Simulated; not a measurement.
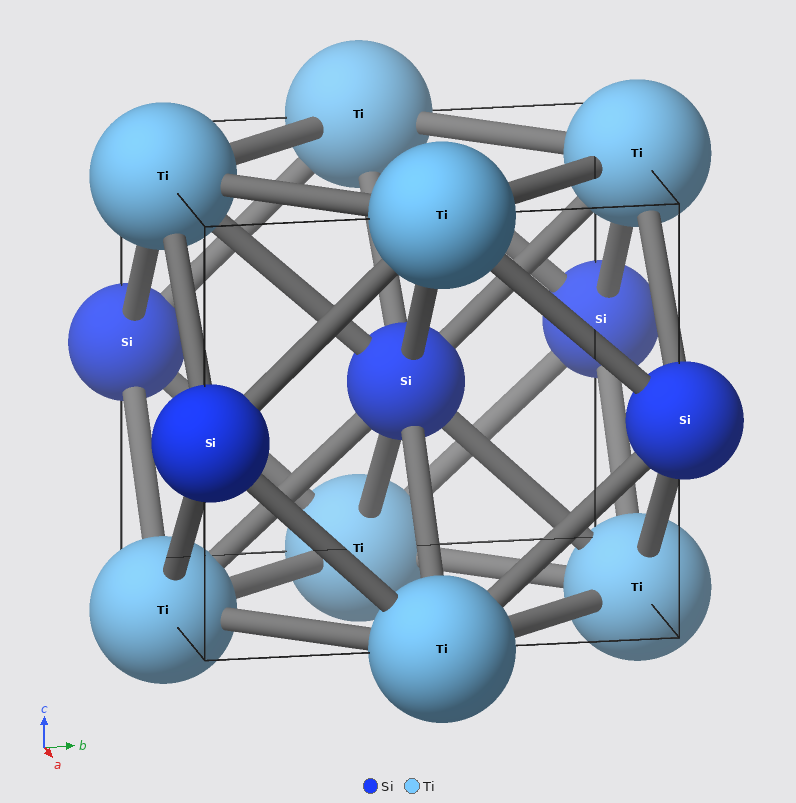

The crystal in a ball-and-stick representation, seen slightly off an axis. The lines enclose the drawn cell (a repeat of the simulation cell); boundary atoms appear with their images.

TiSi, a = 3.66 Å, b = 4.16 Å, c = 3.85 Å, α = 90.00°, β = 90.00°, γ = 90.00°.

Computational set-up: DFT r2SCAN, scalar-relativistic, plane waves, PAW, 500 eV cutoff, k-points about 0.12 Å⁻¹ apart, Gaussian smearing of 0.15 eV, no spin polarisation.

Is it conducting or gapped at this level?

No gap: in this calculation bands cross the Fermi level.

How far is the cell from zero pressure?

The computed pressure is -3.0 GPa (stretched: it would shrink). The stress isn't hydrostatic: its largest component is 3.8 GPa in size.

The initial geometry was a structure listed in the Materials Project. The cell was then strained or its atoms displaced on purpose. The program was used for an electronic-structure calculation on it.

Time and hardware: the r2SCAN single point behind this (2 atoms in its input) took 95 s of wall time on one thread of Arm Neoverse V1, with a peak memory of 0.82 GiB. The host was shared, so the time is rough. The program was a development build.
